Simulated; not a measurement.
## Electronic structure of LiAlO2 in real space

```
Li Al O
1.0
     2.80030    0.00000    0.00000
    -1.40015    2.42513    0.00000
     0.00000    0.00000   14.21600
Li Al O
3 3 6
Direct
  0.00000 0.00000 0.00000
  0.66667 0.33333 0.33333
  0.33333 0.66667 0.66667
  0.33333 0.66667 0.16667
  0.00000 0.00000 0.50000
  0.66667 0.33333 0.83333
  0.00000 0.00000 0.23750
  0.66667 0.33333 0.57083
  0.33333 0.66667 0.90417
  0.66667 0.33333 0.09583
  0.33333 0.66667 0.42917
  0.00000 0.00000 0.76250
```

Space group R-3m; not relaxed (largest force 0.6 eV/Å); computed pressure about 6 GPa in this cell.

Level of theory: DFT PBE, plane waves, PAW.

In a PAW calculation such maps are meaningful between the atoms, not at the nuclei.

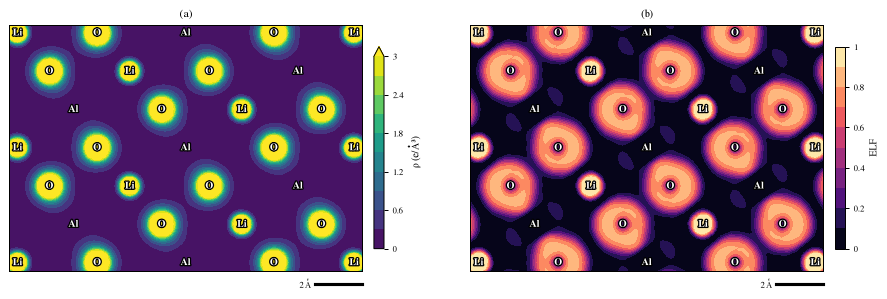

Figure 1. (a) valence electron density; (b) ELF on the (110) plane of the conventional cell.

Question: What does the map show?

Answer:
- The section cuts through Li, Al and O sites.
- Al–O (1.90 Å): ρ is about 0.59 e/Å³ halfway; the ELF peaks at about 0.85 in the valence shell of O, 0.7 Å from its nucleus, and is about 0.80 at the midpoint.
- Li–O (2.11 Å): the density is about 0.26 e/Å³ at the midpoint; the ELF peaks at about 0.85 in the valence shell of O, 0.6 Å from its nucleus, and falls to about 0 next to Li; an ionic contact with no shared pair.
- Between the atoms the lowest density in this plane is 0.05 e/Å³.

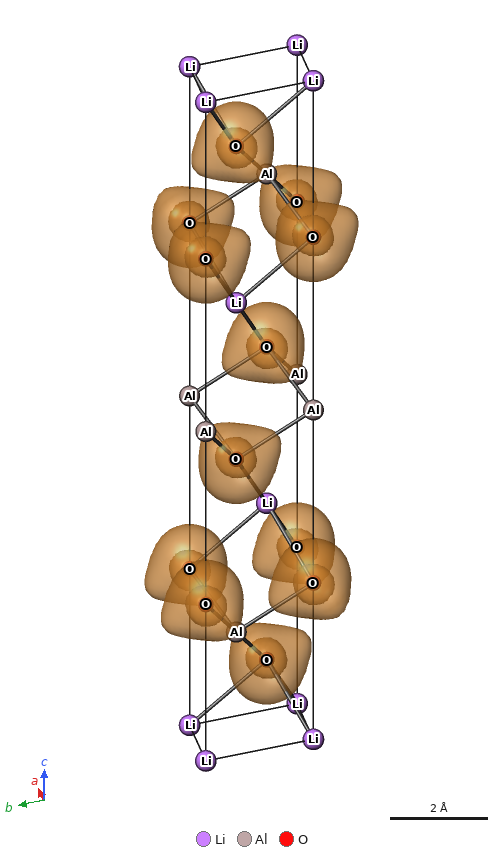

Figure 2. Isosurface of the electron localisation function at 0.75 (orange), seen at an oblique angle. Core shells and regions of very low density are left out. Sticks mark near contacts.

Question: Where are the electrons localised?

Answer: At this value the surface marks out six regions on O in which the atom's valence shell and bonds are merged, counted in one cell of 12 atoms. Any copies at cell faces, edges or corners count once.

Question: Does the calculation give a band gap?

Answer: It is gapped, with a Kohn–Sham gap of 6.6 eV on the k-point mesh (the band edges may lie off the mesh, which would make the gap smaller).

Run time: the run behind this (4 atoms in its input) took 1.6 s (wall time) on one thread (processor not recorded). The program was a development build.
